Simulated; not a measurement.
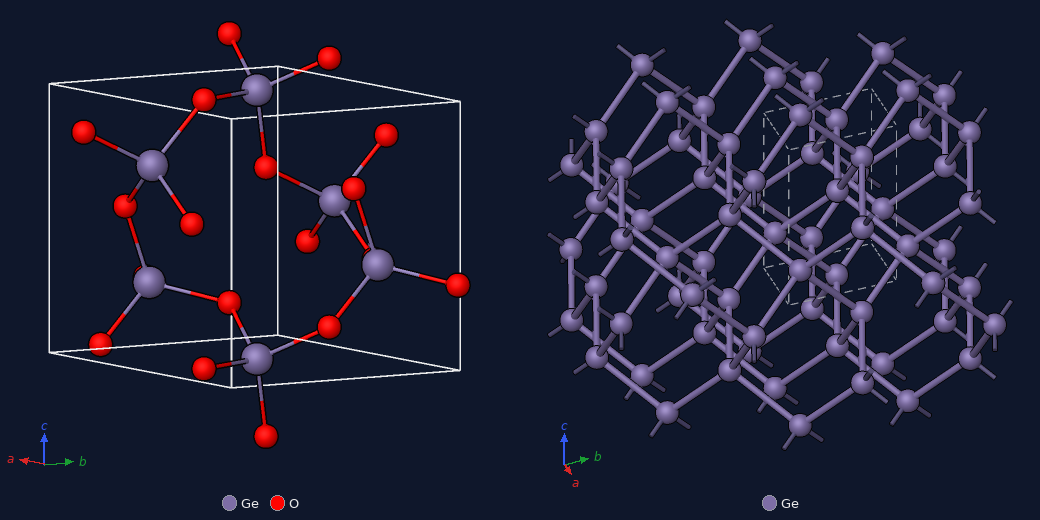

Left: the structure. Right: its underlying net. Nodes are coloured by element. Short stubs are edges that leave the cut-out.

GeO2 (space group P3_121, No. 152). Coordinates: the geometry relaxed with DFT PBEsol, scalar-relativistic, plane waves, PAW.

Bonds are taken as Ge–O below 2 Å. Simplification: prune 0- and 1-connected atoms, fold 2-connected ones into links.

The result is a uninodal 4-connected, three-periodic net: Ge is a 4-connected node. O becomes part of the edges. It is the qtz net, known from quartz. It is a single net, without interpenetration.

| node | links | point symbol | coordination sequence |
| --- | --- | --- | --- |
| Ge | 4 | 6⁴·8² | 4 12 30 52 80 116 156 204 258 318 |

Run time: a run of the PBEsol cell relaxation behind this (9 atoms in its input) took 29 s of wall time on 2 threads of Intel Xeon 6975P-C (Granite Rapids), with a peak memory of 0.57 GiB. The host was shared, so the time is rough. The program was a development build.
